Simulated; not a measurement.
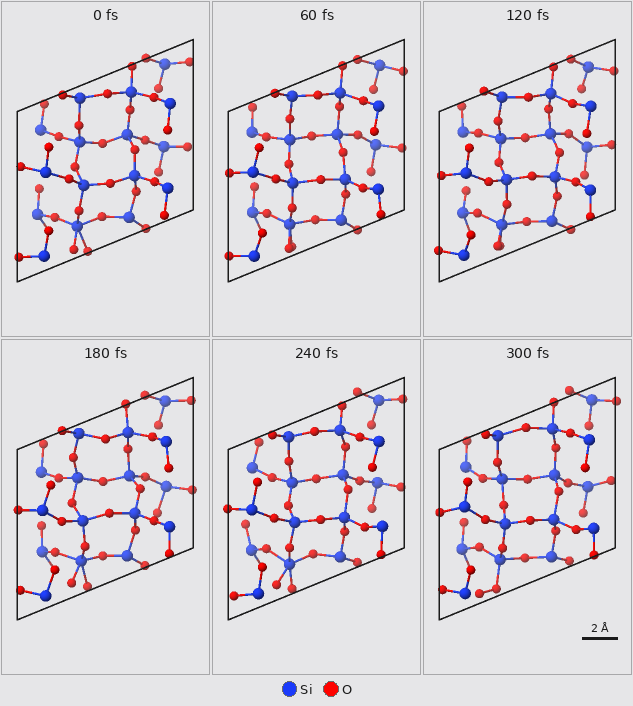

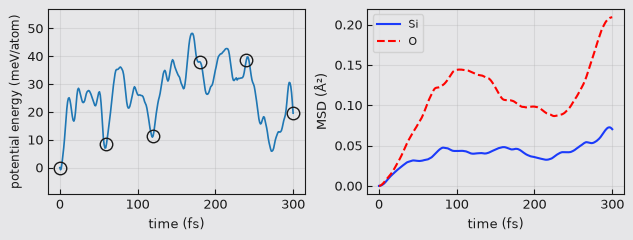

A Born-Oppenheimer molecular dynamics run of SiO2 with an interstitial O (49 atoms in the cell), 300 fs long. It starts from the last geometry of an earlier run, with fresh velocities. Frames and the history of the run. The picture is a ball-and-stick view of the simulation cell, seen along the b axis. Bonds to atoms that aren't drawn are left out.

All numbers below come from DFT LDA, scalar-relativistic, plane waves, PAW. Set-up: plane-wave cutoff 420 eV; k-point mesh 1 × 1 × 1; Fermi-Dirac smearing 0.05 eV; spin collinear; low-accuracy preset; Langevin thermostat (NVT); set temperature 840 K; time step 1 fs; friction 0.02 per fs.

**Describe the run.**

Over the second half the temperature averages 852 K (spread ±91 K). The potential energy still changes at the end, so equilibrium isn't shown. The potential energy in the second half lies on average 29.4 meV per atom above the first frame. In the second half of the run the atoms are, in the root-mean-square, this far from where they began (common drift taken out): O 0.34 Å, Si 0.21 Å. Against the typical shortest distance between atoms in the first frame, about 1.6 Å these are wide excursions, but the first-neighbour bonds of the start all hold: the network flexes, or its layers or units shift against each other, without breaking. Bond changes: one O–O bond forms at about 255 fs.

Limits of the set-up: the program's low-accuracy preset was used; the periodic images lie only 7.9 Å apart, so the values are limited by the cell's size.

The run took 25 min on 4 threads of Arm Neoverse V2 (shared host), peak memory 1.1 GiB.

PAW datasets: the set soft_1.
